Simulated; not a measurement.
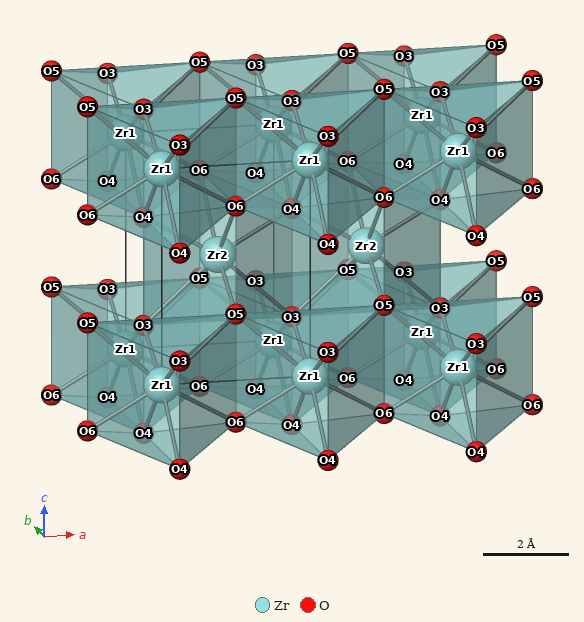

**Figure 1.** The input geometry of run 1 (polyhedral view of the cell of the calculation, repeated 2 × 1 × 1, seen slightly off an axis; polyhedra are completed across the faces of the cell; atoms are numbered from 1 in the order of the input).

## What a change does: single-point calculation on ZrO2

System: ZrO2 (P4₂/nmc, 6 atoms in the cell).
Method of run 1: DFT PBE, scalar-relativistic, plane waves, PAW, no spin polarisation.

The structure derives from an entry of the Crystallography Open Database. Text and figures count atoms from 1; the logs count them from 0 in places.

**Input, run 1**
```yaml
crystal:
  lattice:
    - [3.6210708618, 0.0, 0.0]
    - [0.0, 3.6210708618, 0.0]
    - [0.0, 0.0, 5.2824585185]
  atoms:
    - { symbol: Zr, position: [0.0, 0.0, 0.0] }
    - { symbol: Zr, position: [0.5, 0.5, 0.5] }
    - { symbol: O, position: [0.0, 0.5, 0.1927881265] }
    - { symbol: O, position: [0.0, 0.5, 0.6927881265] }
    - { symbol: O, position: [0.5, 0.0, 0.3072118735] }
    - { symbol: O, position: [0.5, 0.0, 0.8072118735] }
basis:
  ecutwfc: 420
kpoints:
  mp_grid: { grid: [6, 6, 4] }
hamiltonian:
  xc: pbe
scf:
  occupations: { method: gaussian, width: 0.05 }
output:
  forces: true
  stress: true
  eigenvalues: true
```

Command:
```bash
dft run input.yaml --threads 1 --pin off --max-ram 2560MiB --backend cpu --events-out ev --progress --plain --runs-dir out
```

Hardware: 1 thread of Arm Neoverse V1, 24 GiB of memory available, shared host.

**Output, shortened to warnings, some set-up lines, iterations and results (run 1)**
```
Basis set: ecut = 420 eV, 1345 PW (Γ), exchange–correlation on 50×50×72 points (8 copies of the dense FFT grid, shifted against one another)
Symmetry: 16 space group operations
k-points: 30 of 144
Initial density: superposition of atomic densities (neutral atoms: chi_scale 0, normalization atom), corrected by the library's trained network
[...]
SCF iter   1: F=—  HF=-10647.847166 eV  |F-HF|=—  |Δ(HF+E_count)|=         —  Δρ=3.11e-3  dr2=1.53e-3  ethr=1.77e-3  ⟨swp⟩=4.8  Hψ=3693  notcnv=0
SCF iter   2: F=—  HF=-10647.847037 eV  |F-HF|=—  |Δ(HF+E_count)|=   1.29e-4  Δρ=1.60e-3  dr2=4.24e-4  ethr=3.20e-6  ⟨swp⟩=2.4  Hψ=1698  notcnv=0
SCF iter   3: F=—  HF=-10647.847322 eV  |F-HF|=—  |Δ(HF+E_count)|=   2.85e-4  Δρ=3.12e-4  dr2=4.27e-5  ethr=8.83e-7  ⟨swp⟩=2.0  Hψ=1334  notcnv=0
SCF iter   4: F=—  HF=-10647.847198 eV  |F-HF|=—  |Δ(HF+E_count)|=   1.23e-4  Δρ=8.78e-5  dr2=3.83e-6  ethr=8.89e-8  ⟨swp⟩=2.0  Hψ=1320  notcnv=0
SCF iter   5: F=—  HF=-10647.847201 eV  |F-HF|=—  |Δ(HF+E_count)|=   2.63e-6  Δρ=2.06e-5  dr2=2.05e-7  ethr=7.97e-9  ⟨swp⟩=2.0  Hψ=1224  notcnv=0
SCF iter   6: F=-10647.847201 eV  HF=-10647.847201 eV  |F-HF|=2.92e-8  |Δ(HF+E_count)|=   2.23e-7  Δρ=7.51e-6  dr2=2.88e-8  ethr=2.08e-10  ⟨swp⟩=4.1  Hψ=3137  notcnv=0
SCF 1 converged in 6 iterations: F = -10647.847201 eV  dr2 = 2.88e-8
SCF converged after 6 iterations
Free energy (F): -10647.847201 eV
Harris-Foulkes:  -10647.847201 eV  (|F-HF|=2.92e-8)
Internal energy: -10647.847201 eV  (E = F + TS)
E sigma→0 (E₀):  -10647.847201 eV
Fermi energy:    12.738356 eV
--- Per-component energies (eV) ---
  E_band       = -162.771835
  E_kinetic    = 1372.362542
  E_local      = -2392.075338  (includes V_loc(G=0)·N_el)
  E_nonlocal   = 343.014916
  E_hartree    = 789.053586
  E_xc         = -622.937169
  E_vxc        = -764.291616  (∫ρ·V_xc dr)
  E_paw        = -6537.666062  (= ΣΔE_a)
  E_vpaw       = -299.902662  (= ΣTr[D̂ρ^β])
  E_aug_tail   = 0.010040  (compensation charges beyond the density's cutoff)
  E_ewald      = -3599.609715
  E_smearing   = -0.000000  (= −TS)
  E_closure    = -0.000000  (closes the sum)
  Σ components = -10647.847201   (vs F -10647.847201, Δ=0.00e0)
--- Forces (eV/Å), atoms counted from 1 ---
  atom   1  Zr     0.00000000     0.00000000     0.00000000
  atom   2  Zr     0.00000000     0.00000000     0.00000000
  atom   3  O      0.00000000     0.00000000    -0.00014839
  atom   4  O      0.00000000     0.00000000    -0.00014839
  atom   5  O      0.00000000     0.00000000     0.00014839
  atom   6  O      0.00000000     0.00000000     0.00014839
  max |Σ_I F_I| component: 0.00e0 eV/Å
--- Stress (GPa, compression-positive) ---
        0.000023       0.000000       0.000000
        0.000000       0.000023       0.000000
        0.000000       0.000000       0.023860
  P = ⅓ Tr σ = 0.0080 GPa (0.080 kbar)
```

For run 2 the input was changed thus:
```diff
-  mp_grid: { grid: [6, 6, 4] }
+  mp_grid: { grid: [8, 8, 6] }
+  write_density: true
+  write_potential: true
+  elf: true
+  volumetric_format: npy
```

Predict how the results change.

The free energy of run 2 is 0.04 meV per atom higher, which measures how much it depends on this numerical setting. The number of SCF iterations is the same. The irreducible k-points go from 30 to 60. On the same kind of shared host run 2 took about 2.7 times as long.

**Output, shortened to warnings, some set-up lines, iterations and results (run 2)**
```
Basis set: ecut = 420 eV, 1345 PW (Γ), exchange–correlation on 50×50×72 points (8 copies of the dense FFT grid, shifted against one another)
Symmetry: 16 space group operations
k-points: 60 of 384
Initial density: superposition of atomic densities (neutral atoms: chi_scale 0, normalization atom), corrected by the library's trained network
[...]
SCF iter   1: F=—  HF=-10647.846909 eV  |F-HF|=—  |Δ(HF+E_count)|=         —  Δρ=3.10e-3  dr2=1.53e-3  ethr=1.77e-3  ⟨swp⟩=4.8  Hψ=7403  notcnv=0
SCF iter   2: F=—  HF=-10647.846766 eV  |F-HF|=—  |Δ(HF+E_count)|=   1.43e-4  Δρ=1.60e-3  dr2=4.24e-4  ethr=3.19e-6  ⟨swp⟩=2.4  Hψ=3421  notcnv=0
SCF iter   3: F=—  HF=-10647.847050 eV  |F-HF|=—  |Δ(HF+E_count)|=   2.84e-4  Δρ=3.06e-4  dr2=4.09e-5  ethr=8.83e-7  ⟨swp⟩=2.0  Hψ=2666  notcnv=0
SCF iter   4: F=—  HF=-10647.846930 eV  |F-HF|=—  |Δ(HF+E_count)|=   1.20e-4  Δρ=8.79e-5  dr2=3.84e-6  ethr=8.51e-8  ⟨swp⟩=2.0  Hψ=2640  notcnv=0
SCF iter   5: F=—  HF=-10647.846933 eV  |F-HF|=—  |Δ(HF+E_count)|=   2.58e-6  Δρ=2.06e-5  dr2=2.12e-7  ethr=8.00e-9  ⟨swp⟩=2.0  Hψ=2445  notcnv=0
SCF iter   6: F=-10647.846933 eV  HF=-10647.846933 eV  |F-HF|=2.95e-8  |Δ(HF+E_count)|=   2.30e-7  Δρ=7.60e-6  dr2=2.91e-8  ethr=2.08e-10  ⟨swp⟩=10.9  Hψ=11357  notcnv=0
SCF 1 converged in 6 iterations: F = -10647.846933 eV  dr2 = 2.91e-8
SCF converged after 6 iterations
Free energy (F): -10647.846933 eV
Harris-Foulkes:  -10647.846933 eV  (|F-HF|=2.95e-8)
Internal energy: -10647.846933 eV  (E = F + TS)
E sigma→0 (E₀):  -10647.846933 eV
Fermi energy:    12.747264 eV
--- Per-component energies (eV) ---
  E_band       = -162.772907
  E_kinetic    = 1372.368863
  E_local      = -2392.074848  (includes V_loc(G=0)·N_el)
  E_nonlocal   = 343.009135
  E_hartree    = 789.052815
  E_xc         = -622.938888
  E_vxc        = -764.293834  (∫ρ·V_xc dr)
  E_paw        = -6537.664335  (= ΣΔE_a)
  E_vpaw       = -299.900999  (= ΣTr[D̂ρ^β])
  E_aug_tail   = 0.010040  (compensation charges beyond the density's cutoff)
  E_ewald      = -3599.609715
  E_smearing   = -0.000000  (= −TS)
  E_closure    = 0.000000  (closes the sum)
  Σ components = -10647.846933   (vs F -10647.846933, Δ=0.00e0)
--- Forces (eV/Å), atoms counted from 1 ---
  atom   1  Zr     0.00000000     0.00000000     0.00000000
  atom   2  Zr     0.00000000     0.00000000     0.00000000
  atom   3  O      0.00000000     0.00000000    -0.00000242
  atom   4  O      0.00000000     0.00000000    -0.00000242
  atom   5  O      0.00000000     0.00000000     0.00000242
  atom   6  O      0.00000000     0.00000000     0.00000242
  max |Σ_I F_I| component: 4.16e-17 eV/Å
--- Stress (GPa, compression-positive) ---
       -0.000362       0.000000       0.000000
        0.000000      -0.000362       0.000000
        0.000000       0.000000       0.020600
  P = ⅓ Tr σ = 0.0066 GPa (0.066 kbar)
```

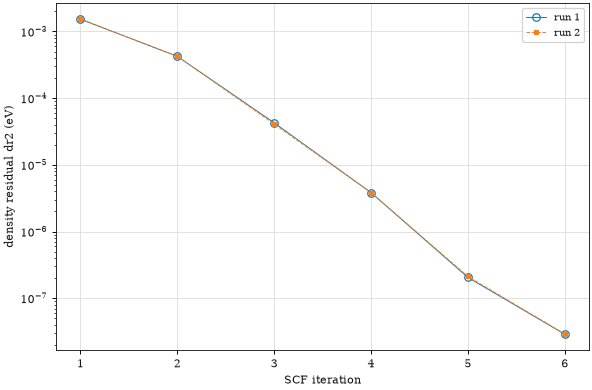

**Figure 2.** Convergence of the two runs: density residual dr2 against the SCF iteration. Run 1 takes 6 iterations in all, and run 2 takes 6.

**The two runs side by side**

| quantity | run 1 | run 2 |
| --- | --- | --- |
| outcome | converged | converged |
| free energy per atom (eV) | −1774.6412 | −1774.6412 |
| gap on the mesh (eV) | 4.06 | 4.04 |
| pressure (GPa) | 0.01 | 0.01 |
| largest force (eV/Å) | 0.000 | 0.000 |
| SCF iterations | 6 | 6 |
| irreducible k-points | 30 | 60 |
| plane waves at Γ | 1345 | 1345 |
| wall time (shared host) | 3.1 s | 8.5 s |
